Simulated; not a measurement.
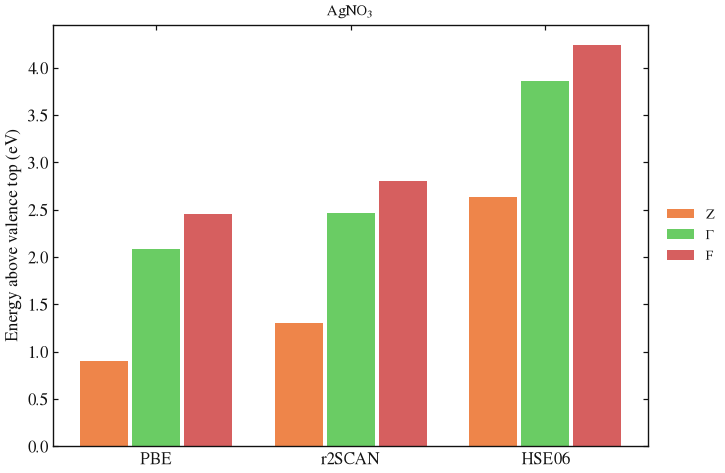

Lowest conduction level at each named k point, counted from the valence-band top at L, by several methods on one cell of AgNO$_{3}$, space group R3m, 5 atoms in the primitive cell, relaxed with r2SCAN+rVV10, then under −5.62 % hydrostatic strain; a = 4.774 Å, c = 7.515 Å (hexagonal axes). All runs are without spin-orbit coupling and carry no moments. The names follow the standardised cell of this lattice; in reduced coordinates of the cell that was run, Z is (0.5, 0.5, 0.5), F is (0.5, 0, 0.5) and L is (0.5, 0, 0). The cell is at 24 GPa in PBE.

### Does HSE06 shift these levels rigidly from PBE?

The shifts are +1.73 eV at Z, +1.78 eV at Γ and +1.78 eV at F, and at points that aren't plotted +1.79 eV (L): over the named points that both runs hold, a spread of 0.06 eV on a mean of 1.77 eV, so one shift describes them well.

### How do the methods rank at Z?

From low to high: PBE 0.90, r2SCAN 1.30, HSE06 2.63 eV.

### Do the methods agree on which of these conduction levels is lowest?

Yes: all put it at Z.

| method | program | Z (eV) | Γ (eV) | F (eV) |
| --- | --- | --- | --- | --- |
| PBE | unnamed code | 0.90 | 2.08 | 2.46 |
| r2SCAN | unnamed code | 1.30 | 2.47 | 2.80 |
| HSE06 | unnamed code | 2.63 | 3.86 | 4.24 |

Settings. PBE: built-in PAW set, 6×6×6 k mesh, 420 eV cutoff, Fermi-Dirac smearing of 0.02 eV. r2SCAN: built-in PAW set, 6×6×6 k mesh, 500 eV cutoff, fixed occupations. HSE06: built-in PAW set, 4×4×4 k mesh, 420 eV cutoff, fixed occupations.

LDA, GGA and most meta-GGA functionals understate gaps. r2SCAN: the potentials were made for another functional. HSE06: the k mesh is coarse, so the values aren't converged, least of all with exact exchange. HSE06: the PAW data sets were made with another functional. The names follow the standardised cell of this lattice; in reduced coordinates of the cell that was run, L is (0.5, 0, 0).

Wall-clock times with 5 atoms in the input: PBE single point, 1.8 s; r2SCAN single point, 3.6 s; HSE06 single point, 27 s. They ran on 4 threads of Arm Neoverse V1. Launch command: `dft run input.yaml --threads 4 --pin off --max-ram 4608MiB --backend cpu --events-out ev --progress --plain --runs-dir out`. The times give a sense of scale, and aren't a controlled comparison. The hosts were shared, so the times are rough. The program was a development build.
